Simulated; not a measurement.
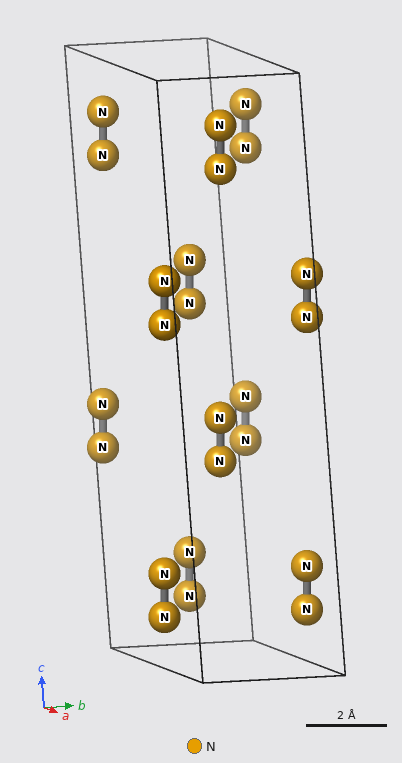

The crystal in a ball-and-stick representation, seen slightly off an axis. The conventional unit cell is outlined; an atom on or near a face, edge or corner is repeated at each equivalent position.

The cell measures a = 6.610 Å, b = 3.817 Å, c = 15.193 Å, α = 90.00°, β = 102.57°, γ = 90.00°.

Sticks mark N–N up to 1.65 Å (cut-off distances).

The composition is N.

**Identify the Bravais lattice.**

Base-centred monoclinic.

**What space-group symmetry does the structure have?**

C2/m (No. 12), with N on 4i, N on 4i, N on 4i and N on 4i.

**Which atoms are bonded to N?**

One N at about 1.1 Å.

**How do the bonded atoms link up through the crystal?**

The bonds build separate N2 groups.

The cell started as a structure listed in the Materials Project. The cell was then strained or its atoms displaced on purpose. It went into a calculation with the program.

A run of the PBE+D3(BJ) single point behind this (8 atoms in its input) took 9.9 s of wall time on 2 threads of Arm Neoverse V1, with a peak memory of 0.51 GiB. The host was shared, so the time is rough. The program was a development build.
